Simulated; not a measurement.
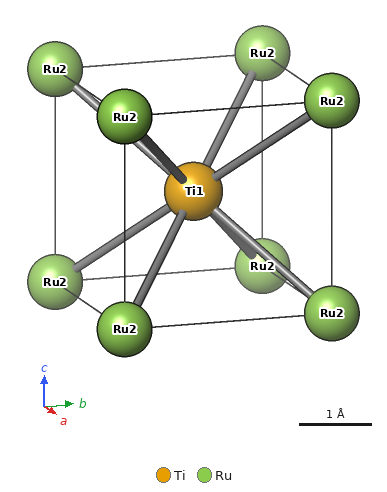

*The input geometry (ball-and-stick view of the cell of the calculation, seen slightly off an axis; atoms are numbered from 1 in the order of the input).*

Near neighbours in the crystal (not all of them lie inside the picture): Ti has 8 Ru at 2.66 Å; Ru has 8 Ti at 2.66 Å.

TiRu: geometry relaxation (part 1 of 2)

TiRu (Pm-3m, 2 atoms in the cell), computed with DFT PBEsol, scalar-relativistic, plane waves, PAW, no spin polarisation.

The structure derives from an entry of the Crystallography Open Database. Figures and captions count atoms from 1; the log counts them from 0 in places.

Input file:
```yaml
crystal:
  lattice:
    - [3.067, 0.0, 0.0]
    - [0.0, 3.067, 0.0]
    - [0.0, 0.0, 3.067]
  atoms:
    - { symbol: Ti, position: [0.5, 0.5, 0.5] }
    - { symbol: Ru, position: [0.0, 0.0, 0.0] }
basis:
  ecutwfc: 420
kpoints:
  mp_grid: { grid: [14, 14, 14] }
hamiltonian:
  xc: pbesol
scf:
  occupations: { method: gaussian, width: 0.1 }
output:
  forces: true
  stress: true
  eigenvalues: true
  write_density: true
  write_potential: true
  elf: true
  volumetric_format: npy
relax:
  adjacent_minimum: "off"
  f_tol: 0.005
  max_steps: 80
  cell: { stress_tol: 0.05 }
```

Launch command:
```bash
dft run input.yaml --threads 1 --pin off --max-ram 2560MiB --backend cpu --events-out ev --progress --plain --runs-dir out
```

What the program printed:
```
Engine: dft, aarch64-unknown-linux-gnu
Pseudopotentials: kind: paw
Pseudopotential: Ti, paw, valence charge 12, recommended cutoff 420 eV (normal), Ti.paw
Pseudopotential: Ru, paw, valence charge 16, recommended cutoff 420 eV (normal), Ru.paw
Functional definition: PBEsol
  exchange = pbesol_x
  correlation = pbesol_c
Crystal: 2 atoms, lattice volume = 28.850 Å³
Basis set: ecut = 420 eV, 587 PW (Γ), exchange–correlation on 48×48×48 points (8 copies of the dense FFT grid, shifted against one another)
Bands: 18, of which v1, the nominal top of the filled ones, is band 14 counted from 1 (13 counted from 0)
Symmetry: 48 space group operations
Space group: Pm-3m (ITA 221), of the structure as read, at distance tolerance 3.1e-5 Å
k-points: 120 of 2744
Non-local potential: Ti, projectors of the file, l = 0: 3, l = 1: 2, l = 2: 3, l = 3: 1
Non-local potential: Ru, projectors of the file, l = 0: 3, l = 1: 2, l = 2: 2, l = 3: 1
PAW form: soft (Blöchl's): semilocal exchange-correlation on the pseudo side does not see the compensation charge
PAW frozen core: Ti, regenerated for the run's functional, and the local potential with it (the file was generated under x = pbe(κ = 0.804, μ = 0.2195149727645171), c = pbe(β = 0.06672455060314922))
PAW frozen core: Ru, regenerated for the run's functional, and the local potential with it (the file was generated under x = pbe(κ = 0.804, μ = 0.2195149727645171), c = pbe(β = 0.06672455060314922))
PAW one-centre angular grid: Ti, 590 points (default); XC on 64 Gauss nodes
PAW one-centre angular grid: Ru, 590 points (default); XC on 64 Gauss nodes
Initial density: superposition of atomic densities (neutral atoms: chi_scale 0, normalization atom), corrected by the library's trained network
Initial wavefunctions: pseudopotential atomic-orbital guess
Functional: x = pbesol(κ = 0.804, μ = 0.12345679012345678), c = pbesol(β = 0.046)
SCF iter   1: F=—  HF=-8291.910719 eV  |F-HF|=—  |Δ(HF+E_count)|=         —  Δρ=9.20e-3  dr2=3.10e-2  ethr=1.77e-3  ⟨swp⟩=4.8  Hψ=8815  notcnv=0
preconditioner: auto → none  [metal: Δε(μ)=0.039 eV  Ē_g=4.454 eV  σ=0.100 eV  W_gap=0.21  n_scr=6 (ndim 8)  ℏωp=23.9 eV  f_vac=0.000  D(μ)=0.50/eV (n_scr^D=0)  sad-step TF]
SCF iter   2: F=—  HF=-8291.906647 eV  |F-HF|=—  |Δ(HF+E_count)|=   4.07e-3  Δρ=5.07e-3  dr2=1.17e-2  ethr=1.11e-4  ⟨swp⟩=2.0  Hψ=4062  notcnv=0  defer=5
SCF iter   3: F=—  HF=-8291.905144 eV  |F-HF|=—  |Δ(HF+E_count)|=   1.50e-3  Δρ=8.38e-4  dr2=3.41e-4  ethr=4.18e-5  ⟨swp⟩=2.0  Hψ=2418  notcnv=0  defer=5
SCF iter   4: F=—  HF=-8291.905123 eV  |F-HF|=—  |Δ(HF+E_count)|=   2.02e-5  Δρ=1.05e-4  dr2=2.31e-6  ethr=1.22e-6  ⟨swp⟩=2.0  Hψ=3158  notcnv=0  defer=5
SCF iter   5: F=—  HF=-8291.905138 eV  |F-HF|=—  |Δ(HF+E_count)|=   1.41e-5  Δρ=7.07e-6  dr2=1.09e-8  ethr=8.26e-9  ⟨swp⟩=2.0  Hψ=3827  notcnv=0  defer=5
SCF iter   6: F=-8291.905138 eV  HF=-8291.905138 eV  |F-HF|=7.82e-11  |Δ(HF+E_count)|=  5.04e-10  Δρ=6.30e-7  dr2=9.53e-11  ethr=3.89e-11  ⟨swp⟩=4.4  Hψ=11474  notcnv=0
SCF 1 converged in 6 iterations: F = -8291.905138 eV  dr2 = 9.53e-11
  greatest PAW one-centre occupation: 0.999 electrons in one spin orbital (limit 2), on the Ti atom at site 0 (counted from 0), in its partial waves of l = 0
relax step   1: F+E_penalty+E_count = -8291.90513751 eV  Δ(F+E_penalty+E_count) = +0.000e0 eV  max|allowed force component| = 3.524e-29 eV/Å  Δτ_max = 0.0000 Å  P = -4.641 GPa  Ω = 28.850 Å³  (6 SCF iters, dr2 threshold 1.00e-7 eV, accepted)
Crystal: 2 atoms, lattice volume = 27.766 Å³
Basis set: ecut = 420 eV, 515 PW (Γ), exchange–correlation on 48×48×48 points (8 copies of the dense FFT grid, shifted against one another)
Initial density: handed on by an earlier stage of this run
Initial wavefunctions: those handed on with the density
iter 1 solved again at ethr=2.53e-4 eV; its pass at ethr=3.10e-3 eV (dr2=7.08e-2 eV) is discarded
SCF iter   1: F=—  HF=-8291.914075 eV  |F-HF|=—  |Δ(HF+E_count)|=         —  Δρ=1.19e-2  dr2=6.66e-2  ethr=2.53e-4  ⟨swp⟩=1.0  Hψ=12043  notcnv=0
preconditioner: auto → none  [metal: Δε(μ)=0.042 eV  Ē_g=4.603 eV  σ=0.100 eV  W_gap=0.23  n_scr=6 (ndim 8)  ℏωp=24.4 eV  f_vac=0.000  D(μ)=0.51/eV (n_scr^D=0)]
SCF iter   2: F=—  HF=-8291.908330 eV  |F-HF|=—  |Δ(HF+E_count)|=   5.75e-3  Δρ=4.16e-3  dr2=7.65e-3  ethr=2.38e-4  ⟨swp⟩=1.4  Hψ=2209  notcnv=0
SCF iter   3: F=—  HF=-8291.907547 eV  |F-HF|=—  |Δ(HF+E_count)|=   7.83e-4  Δρ=1.03e-3  dr2=4.85e-4  ethr=2.73e-5  ⟨swp⟩=2.0  Hψ=2359  notcnv=0
SCF iter   4: F=—  HF=-8291.907494 eV  |F-HF|=—  |Δ(HF+E_count)|=   5.29e-5  Δρ=1.47e-4  dr2=2.73e-6  ethr=1.73e-6  ⟨swp⟩=2.4  Hψ=3033  notcnv=0
SCF iter   5: F=—  HF=-8291.907505 eV  |F-HF|=—  |Δ(HF+E_count)|=   1.15e-5  Δρ=1.92e-5  dr2=5.56e-8  ethr=9.76e-9  ⟨swp⟩=2.3  Hψ=3741  notcnv=0
SCF iter   6: F=-8291.907505 eV  HF=-8291.907505 eV  |F-HF|=2.64e-9  |Δ(HF+E_count)|=   1.37e-8  Δρ=4.22e-6  dr2=3.87e-9  ethr=1.99e-10  ⟨swp⟩=4.9  Hψ=12054  notcnv=0
the search or the solves at the SCF's close seem to have found levels that the self-consistency loop had missed (the run counts 3). By its estimate they hold under 1e-12 electrons; where the run keeps them, the occupations were computed again with them
SCF 2 converged in 6 iterations: F = -8291.907505 eV  dr2 = 3.87e-9
relax step   2: F+E_penalty+E_count = -8291.90750521 eV  Δ(F+E_penalty+E_count) = -2.368e-3 eV  max|allowed force component| = 3.497e-29 eV/Å  Δτ_max = 0.0000 Å  P = +4.316 GPa  Ω = 27.766 Å³  energy of the carried Pulay correction = +2.301e-4 eV  (6 SCF iters, dr2 threshold 2.00e-7 eV, accepted)
Crystal: 2 atoms, lattice volume = 28.278 Å³
iter 1 solved again at ethr=5.48e-5 eV; its pass at ethr=3.10e-3 eV (dr2=1.53e-2 eV) is discarded
SCF iter   1: F=—  HF=-8291.915506 eV  |F-HF|=—  |Δ(HF+E_count)|=         —  Δρ=5.70e-3  dr2=1.57e-2  ethr=5.48e-5  ⟨swp⟩=1.0  Hψ=12212  notcnv=0
preconditioner: auto → none  [metal: Δε(μ)=0.042 eV  Ē_g=4.564 eV  σ=0.100 eV  W_gap=0.23  n_scr=6 (ndim 8)  ℏωp=24.2 eV  f_vac=0.000  D(μ)=0.43/eV (n_scr^D=0)]
SCF iter   2: F=—  HF=-8291.914119 eV  |F-HF|=—  |Δ(HF+E_count)|=   1.39e-3  Δρ=1.91e-3  dr2=1.67e-3  ethr=5.48e-5  ⟨swp⟩=1.5  Hψ=2222  notcnv=0
SCF iter   3: F=—  HF=-8291.913945 eV  |F-HF|=—  |Δ(HF+E_count)|=   1.75e-4  Δρ=4.66e-4  dr2=9.94e-5  ethr=5.96e-6  ⟨swp⟩=2.0  Hψ=2371  notcnv=0
SCF iter   4: F=—  HF=-8291.913945 eV  |F-HF|=—  |Δ(HF+E_count)|=   5.68e-7  Δρ=7.10e-5  dr2=5.02e-7  ethr=3.55e-7  ⟨swp⟩=2.2  Hψ=3490  notcnv=0
iter 5 did not close the SCF: its close was put off for the readings that it lacked (scf_convergence_deferred on its scf_iter line)
SCF iter   5: F=-8291.913945 eV  HF=-8291.913945 eV  |F-HF|=3.36e-9  |Δ(HF+E_count)|=   6.13e-8  Δρ=6.43e-6  dr2=6.27e-9  ethr=1.79e-9  ⟨swp⟩=2.3  Hψ=3740  notcnv=0
SCF iter   6: F=-8291.913945 eV  HF=-8291.913945 eV  |F-HF|=9.70e-10  |Δ(HF+E_count)|=  3.82e-11  Δρ=1.64e-6  dr2=1.06e-9  ethr=2.24e-11  ⟨swp⟩=4.3  Hψ=11435  notcnv=0
SCF 3 converged in 6 iterations: F = -8291.913945 eV  dr2 = 1.06e-9
relax step   3: F+E_penalty+E_count = -8291.91394515 eV  Δ(F+E_penalty+E_count) = -6.440e-3 eV  max|allowed force component| = 8.217e-31 eV/Å  Δτ_max = 0.0000 Å  P = -0.145 GPa  Ω = 28.278 Å³  energy of the carried Pulay correction = +1.203e-4 eV  (6 SCF iters, dr2 threshold 2.00e-7 eV, accepted)
Crystal: 2 atoms, lattice volume = 28.260 Å³
iter 1 solved again at ethr=6.53e-8 eV; its pass at ethr=3.10e-3 eV (dr2=1.83e-5 eV) is discarded
SCF iter   1: F=—  HF=-8291.913947 eV  |F-HF|=—  |Δ(HF+E_count)|=         —  Δρ=1.92e-4  dr2=1.79e-5  ethr=6.53e-8  ⟨swp⟩=2.0  Hψ=9988  notcnv=0
preconditioner: auto → none  [metal: Δε(μ)=0.042 eV  Ē_g=4.548 eV  σ=0.100 eV  W_gap=0.23  n_scr=6 (ndim 8)  ℏωp=24.2 eV  f_vac=0.000  D(μ)=0.44/eV (n_scr^D=0)]
SCF iter   2: F=—  HF=-8291.913957 eV  |F-HF|=—  |Δ(HF+E_count)|=   9.71e-6  Δρ=6.51e-5  dr2=1.95e-6  ethr=6.39e-8  ⟨swp⟩=1.4  Hψ=2212  notcnv=0
SCF iter   3: F=—  HF=-8291.913957 eV  |F-HF|=—  |Δ(HF+E_count)|=   1.96e-7  Δρ=1.49e-5  dr2=1.02e-7  ethr=6.96e-9  ⟨swp⟩=2.0  Hψ=2352  notcnv=0
iter 4 did not close the SCF: its close was put off for the readings that it lacked (scf_convergence_deferred on its scf_iter line)
SCF iter   4: F=-8291.913957 eV  HF=-8291.913957 eV  |F-HF|=1.82e-11  |Δ(HF+E_count)|=   9.60e-9  Δρ=2.36e-6  dr2=5.87e-10  ethr=3.64e-10  ⟨swp⟩=2.1  Hψ=2519  notcnv=0
iter 5 did not close the SCF: its close was put off for the readings that it lacked (scf_convergence_deferred on its scf_iter line)
SCF iter   5: F=-8291.913957 eV  HF=-8291.913957 eV  |F-HF|=9.09e-12  |Δ(HF+E_count)|=  3.64e-12  Δρ=2.76e-7  dr2=1.11e-11  ethr=2.10e-12  ⟨swp⟩=2.1  Hψ=3750  notcnv=0
SCF iter   6: F=-8291.913957 eV  HF=-8291.913957 eV  |F-HF|=1.82e-12  |Δ(HF+E_count)|=  1.82e-12  Δρ=9.12e-8  dr2=2.86e-12  ethr=1.00e-12  ⟨swp⟩=4.0  Hψ=9219  notcnv=0
SCF 4 converged in 6 iterations: F = -8291.913957 eV  dr2 = 2.86e-12
relax step   4: F+E_penalty+E_count = -8291.91395672 eV  Δ(F+E_penalty+E_count) = -1.157e-5 eV  max|allowed force component| = 1.920e-29 eV/Å  Δτ_max = 0.0000 Å  P = -0.001 GPa  Ω = 28.260 Å³  energy of the carried Pulay correction = +1.240e-4 eV  (6 SCF iters, accepted)
Initial wavefunctions: pseudopotential atomic-orbital guess (no wavefunctions were taken with the density)
iter 1 solved again at ethr=4.28e-9 eV; its pass at ethr=3.10e-3 eV (dr2=1.20e-6 eV) is discarded
SCF iter   1: F=—  HF=-8291.913814 eV  |F-HF|=—  |Δ(HF+E_count)|=         —  Δρ=3.72e-5  dr2=6.22e-8  ethr=4.28e-9  ⟨swp⟩=3.0  Hψ=15650  notcnv=0
SCF iter   2: F=—  HF=-8291.913825 eV  |F-HF|=—  |Δ(HF+E_count)|=   1.13e-5  Δρ=1.72e-5  dr2=1.25e-8  ethr=2.22e-10  ⟨swp⟩=2.9  Hψ=3714  notcnv=0
SCF iter   3: F=—  HF=-8291.913825 eV  |F-HF|=—  |Δ(HF+E_count)|=   3.67e-9  Δρ=3.21e-6  dr2=1.10e-9  ethr=4.46e-11  ⟨swp⟩=2.2  Hψ=3238  notcnv=0
iter 4 did not close the SCF: its close was put off for the readings that it lacked (scf_convergence_deferred on its scf_iter line)
SCF iter   4: F=-8291.913825 eV  HF=-8291.913825 eV  |F-HF|=9.09e-12  |Δ(HF+E_count)|=  7.28e-12  Δρ=5.51e-7  dr2=1.96e-11  ethr=3.93e-12  ⟨swp⟩=2.1  Hψ=3746  notcnv=0
iter 5 did not close the SCF: its close was put off for the readings that it lacked (scf_convergence_deferred on its scf_iter line)
SCF iter   5: F=-8291.913825 eV  HF=-8291.913825 eV  |F-HF|=0.00e0  |Δ(HF+E_count)|=  1.09e-11  Δρ=1.01e-7  dr2=1.81e-12  ethr=1.00e-12  ⟨swp⟩=1.0  Hψ=2160  notcnv=0
iter 6 did not close the SCF: its close was put off for the readings that it lacked (scf_convergence_deferred on its scf_iter line)
SCF iter   6: F=-8291.913825 eV  HF=-8291.913825 eV  |F-HF|=0.00e0  |Δ(HF+E_count)|=  1.82e-12  Δρ=5.06e-9  dr2=1.86e-15  ethr=1.00e-12  ⟨swp⟩=1.0  Hψ=2160  notcnv=0
iter 7 did not close the SCF: its close was put off for the readings that it lacked (scf_convergence_deferred on its scf_iter line)
SCF iter   7: F=-8291.913825 eV  HF=-8291.913825 eV  |F-HF|=1.82e-12  |Δ(HF+E_count)|=  1.82e-12  Δρ=7.27e-10  dr2=8.34e-17  ethr=1.00e-12  ⟨swp⟩=1.0  Hψ=2160  notcnv=0
SCF iter   8: F=-8291.913825 eV  HF=-8291.913825 eV  |F-HF|=0.00e0  |Δ(HF+E_count)|=  1.82e-12  Δρ=2.62e-10  dr2=1.48e-17  ethr=1.00e-12  ⟨swp⟩=2.0  Hψ=6191  notcnv=0
SCF 5 converged in 8 iterations: F = -8291.913825 eV  dr2 = 1.48e-17
relax step   5: F+E_penalty+E_count = -8291.91382513 eV  Δ(F+E_penalty+E_count) = +1.316e-4 eV  max|allowed force component| = 1.473e-29 eV/Å  Δτ_max = 0.0000 Å  P = +0.005 GPa  Ω = 28.260 Å³  stress off target by 5.42e-3 GPa  SCF on the basis re-selected at this cell (its energy is not comparable with the rows above)  (8 SCF iters)
```

Run time: a run of the PBEsol cell relaxation behind this (2 atoms in its input) took 24 s of wall time on one thread of Arm Neoverse V1. The host was shared, so the time is rough. The program was a development build.
